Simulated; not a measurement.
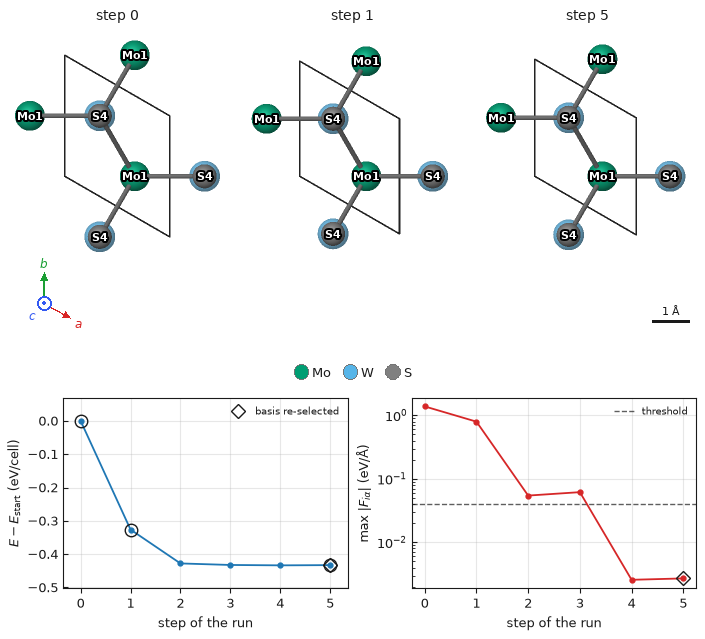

Frames of a relaxation of solid MoWS4 (a generated structure, set up in P-6m2) (coarse preliminary run), marked on the history of the run. The picture is a ball-and-stick view of the cell of the calculation, seen along the c axis.

These are results of an electronic-structure code, DFT PBE, scalar-relativistic, plane waves, PAW, not measurements.

Input
```yaml
crystal:
  lattice:
    - [3.29426772, 0.0, 0.0]
    - [-1.64713386, 2.85291953, 0.0]
    - [0.0, 0.0, 13.80588925]
  atoms:
    - { symbol: Mo, position: [0.66666667, 0.33333333, 0.0], spin: 1.0 }
    - { symbol: W, position: [0.33333333, 0.66666667, 0.5] }
    - { symbol: S, position: [0.66666667, 0.33333333, 0.38308197] }
    - { symbol: S, position: [0.33333333, 0.66666667, 0.11691803] }
    - { symbol: S, position: [0.66666667, 0.33333333, 0.61691803] }
    - { symbol: S, position: [0.33333333, 0.66666667, 0.88308197] }
basis:
  ecutwfc: 420
kpoints:
  mp_grid: { grid: [6, 6, 2] }
hamiltonian:
  xc: pbe
scf:
  occupations: { method: gaussian, width: 0.1 }
  lower_state_search: "off"
output:
  forces: true
  stress: true
  eigenvalues: true
  populations: true
magnetization:
  spin_polarized: true
relax:
  adjacent_minimum: "off"
  f_tol: 0.04
  max_steps: 70
  cell: { stress_tol: 0.4 }
```

Launched with:
```bash
dft run input.yaml --threads 1 --pin off --max-ram 2560MiB --backend cpu --events-out ev --progress --plain --runs-dir out
```

### Describe the path.

The largest moves relative to the cell, 0.071 Å, are those of S4 and S6. S6 goes along +c. W and Mo stay in place. The volume changes by −5.4 %, with a = b 3.294 → 3.186 Å (−3.3 %), c 13.806 → 13.969 Å (+1.2 %). Some distances before and after: W2–W2 3.294 → 3.186 Å, Mo1–S4 2.495 → 2.413 Å, W2–S3 2.495 → 2.419 Å. The space group stays P-6m2 (No. 187). The energy falls by 0.433 eV per cell of the calculation in 4 accepted moves (5 points after the start). Largest force component: 1.4 eV/Å at the start, 0.0027 eV/Å at the end. Pressure: −10.56 GPa at the start and 0.13 GPa at the end. At 1 point the geometry stayed and the basis and grid were re-selected for the new cell (energy shift of 0.7 meV per cell of the calculation at most each time). The program noted that the starting moments weren't kept. From step 0 to 1: S atoms move most (0.06 Å), volume −9.9 %, energy −0.326 eV per cell of the calculation. From step 1 to 5: volume +5.0 %, energy −0.107 eV per cell of the calculation.

| step | E − E(0), meV/atom | largest force component, eV/Å | pressure, GPa | volume, Å³/atom | note |
| --- | --- | --- | --- | --- | --- |
| 0 | 0.00 | 1.3838 | -10.56 | 21.625 |  |
| 1 | -54.39 | 0.7962 | 6.57 | 19.485 |  |
| 2 | -71.32 | 0.0545 | -0.87 | 20.447 |  |
| 3 | -72.09 | 0.0617 | -0.11 | 20.344 |  |
| 4 | -72.28 | 0.0026 | 0.13 | 20.464 |  |
| 5 | -72.16 | 0.0027 | 0.13 | 20.464 | same geometry, new basis |

The PBE cell relaxation behind this (6 atoms in its input) took 38 s on one thread of Intel Xeon 6975P-C (Granite Rapids), with a peak memory of 0.45 GiB. The host was shared with other jobs. The program was a development build.
